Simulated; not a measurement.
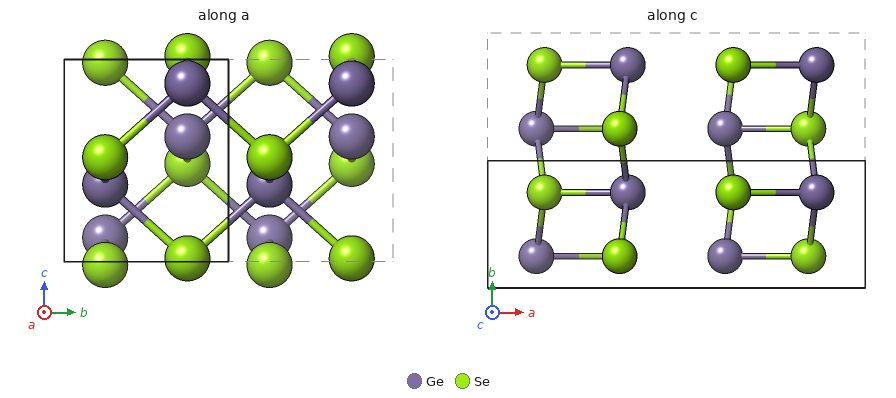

The crystal in a ball-and-stick representation, seen along the a axis and along the c axis. The drawing covers 1×2×1 cells, and the solid lines enclose one conventional unit cell.

GeSe, space group Pnma (No. 62), a = 11.24 Å, b = 3.79 Å, c = 4.67 Å, α = 90.00°, β = 90.00°, γ = 90.00°.

Level of theory and settings: DFT, r2SCAN, plane waves, PAW, a plane-wave cutoff of 500 eV, 2×6×6 k-mesh, no spin polarisation.

Question: Does it come out as a metal, or with a gap?

Answer: A semiconductor at this level, with a gap of 1.11 eV, direct.

Question: Under what pressure is the structure?

Answer: The computed pressure is 0.0 GPa, close to zero.

Origin of the cell: a structure listed in the Materials Project. Earlier steps of the study, as a rule a relaxation of our own, may have changed the cell and positions, so they can lie some per cent off the listed ones. The program was used for an electronic-structure calculation on it.

Time and hardware: the r2SCAN single point behind this (8 atoms in its input) took 21 s of wall time on 2 threads of AMD EPYC 7R13 (Zen 3), with a peak memory of 1.3 GiB. The host was shared with other jobs. The program was a development build.
